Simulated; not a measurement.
**La2GeO5: density, localisation and related maps**

Input

```
crystal:
  lattice:
    - [9.6080553898, 0.0, 0.0]
    - [0.0, 7.47272249, 0.0]
    - [-2.1248247488, 0.0, 6.7760518912]
  atoms:
    - { symbol: La, position: [0.38246991, 0.64463916, 0.08357122] }
    - { symbol: La, position: [0.38246991, 0.85536084, 0.58357122] }
    - { symbol: La, position: [0.9782943, 0.37522576, 0.76528353] }
    - { symbol: La, position: [0.61753009, 0.35536084, 0.91642878] }
    - { symbol: La, position: [0.9782943, 0.12477424, 0.26528353] }
    - { symbol: La, position: [0.0217057, 0.62477424, 0.23471647] }
    - { symbol: La, position: [0.61753009, 0.14463916, 0.41642878] }
    - { symbol: La, position: [0.0217057, 0.87522576, 0.73471647] }
    - { symbol: Ge, position: [0.29802105, 0.41167992, 0.54017748] }
    - { symbol: Ge, position: [0.29802105, 0.08832008, 0.04017748] }
    - { symbol: Ge, position: [0.70197895, 0.91167992, 0.95982252] }
    - { symbol: Ge, position: [0.70197895, 0.58832008, 0.45982252] }
    - { symbol: O, position: [0.59189279, 0.7727497, 0.44728251] }
    - { symbol: O, position: [0.11016937, 0.1376436, 0.99031524] }
    - { symbol: O, position: [0.88983063, 0.8623564, 0.00968476] }
    - { symbol: O, position: [0.88624882, 0.12119851, 0.55099419] }
    - { symbol: O, position: [0.40810721, 0.2272503, 0.55271749] }
    - { symbol: O, position: [0.11016937, 0.3623564, 0.49031524] }
    - { symbol: O, position: [0.63072799, 0.04505548, 0.75006801] }
    - { symbol: O, position: [0.11375118, 0.87880149, 0.44900581] }
    - { symbol: O, position: [0.36927201, 0.54505548, 0.74993199] }
    - { symbol: O, position: [0.29132708, 0.92360201, 0.85574334] }
    - { symbol: O, position: [0.40810721, 0.2727497, 0.05271749] }
    - { symbol: O, position: [0.88624882, 0.37880149, 0.05099419] }
    - { symbol: O, position: [0.63072799, 0.45494452, 0.25006801] }
    - { symbol: O, position: [0.59189279, 0.7272503, 0.94728251] }
    - { symbol: O, position: [0.36927201, 0.95494452, 0.24993199] }
    - { symbol: O, position: [0.11375118, 0.62119851, 0.94900581] }
    - { symbol: O, position: [0.70867292, 0.07639799, 0.14425666] }
    - { symbol: O, position: [0.70867292, 0.42360201, 0.64425666] }
    - { symbol: O, position: [0.88983063, 0.6376436, 0.50968476] }
    - { symbol: O, position: [0.29132708, 0.57639799, 0.35574334] }
kpoints:
  mp_grid: { grid: [3, 3, 4] }
scf:
  occupations: { method: fermi_dirac, width: 0.02 }
hamiltonian:
  xc: r2scan
  pseudopotentials: { kind: paw }
output:
  forces: true
  stress: true
  populations: true
  efg:
    quadrupole_moments_barn: { La: 0.206, Ge: -0.196, O: -0.02558 }
    contact_densities: true
  write_density: true
  write_potential: true
  elf: true
  volumetric_format: npy
```

Launched as:

```sh
dft run input.yaml --threads 1 --pin off --max-ram 3072MiB --backend cpu --events-out ev --progress --plain --runs-dir out
```

Below, planes, directions and counts refer to the conventional cell (a = 9.61 Å, b = 7.47 Å, c = 7.10 Å, α = 90.00°, β = 107.41°, γ = 90.00°).

Space group P2₁/c; a structure from a database of computed crystals, not necessarily the ambient phase.

Method: DFT, r2SCAN, plane-wave PAW, default files, scalar-relativistic.

Core electrons are frozen (PAW), and the valence fields are smoothed inside the atomic spheres.

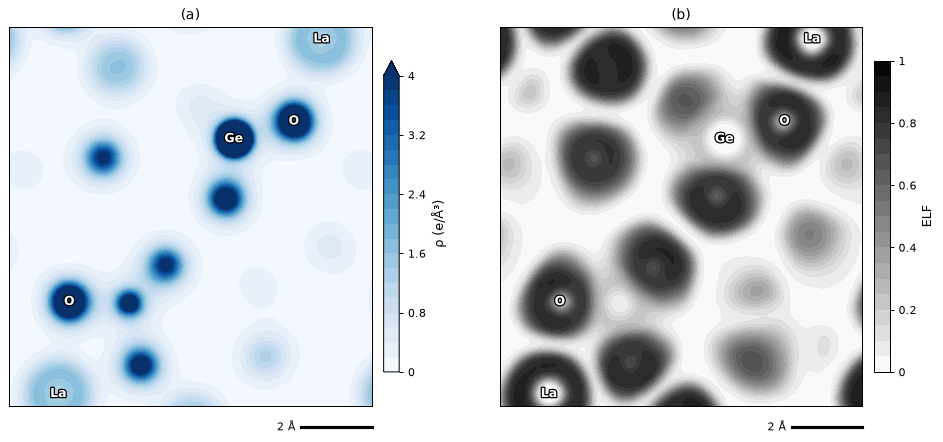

Figure 1. (a) valence charge density (pseudo); (b) ELF on the (011̄) plane of the conventional cell.

> What does the map show?

The section cuts through La, Ge and O sites. Atoms just off the plane (La, 0.7 Å away, Ge, 0.5 Å away and O, 0.3 Å away) can leave unmarked features too. Ge–O (1.77 Å): ρ at the midpoint is about 1.1 e/Å³; the ELF peaks at about 0.80 in the valence shell of O, 0.6 Å from its nucleus, and is about 0.50 at the midpoint. La–O (2.47 Å): ρ at the midpoint is about 0.39 e/Å³; the ELF is about 0.20 at the midpoint: a closed-shell, largely ionic contact. La–O (2.63 Å): the density is about 0.28 e/Å³ at the midpoint; the ELF is about 0.15 at the midpoint: an ionic contact with no shared pair. Between the atoms the lowest density in this plane is 0.01 e/Å³. The features right at La lie inside the PAW spheres, where the map follows smoothed inner orbitals and isn't to be read closely.

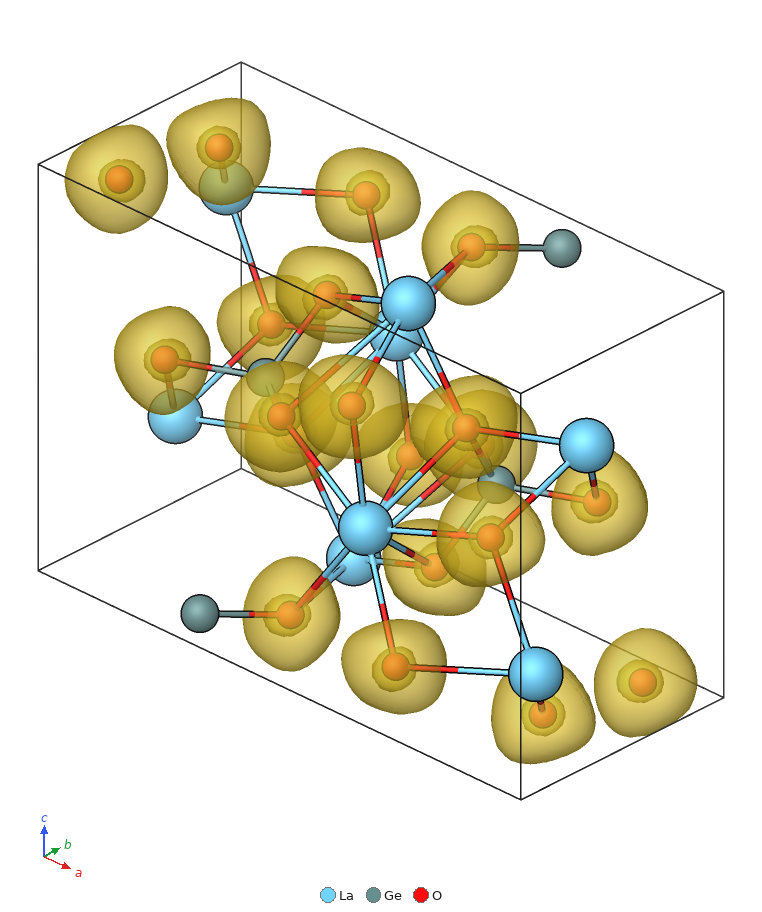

Figure 2. Isosurface of the electron localisation function at 0.7 (yellow), seen slightly off an axis. Core shells and regions of very low density are left out. Sticks mark near contacts.

> What do the ELF domains correspond to?

The surface consists of 20 regions wrapped around O (the valence shell of each), counted in one cell of 32 atoms. Regions shared between cells count once.


Ge–O (1.72 Å): the ELF peaks at about 0.75 in the valence shell of O, 0.6 Å from its nucleus, and is about 0.55 at the midpoint. La–O (2.40 Å): the ELF is about 0.25 at the midpoint; a largely ionic contact.

> Does the calculation make it a metal, or give it a gap?

It is gapped, with a Kohn–Sham gap of 4.7 eV on the k-point mesh, an upper bound to the gap of this method.

Time and hardware: the run behind this (32 atoms in its input) needed 5.5 min of wall time on one thread of Arm Neoverse V2, with a peak memory of 2.3 GiB. The host was shared, so the time is rough. The program was a development build.
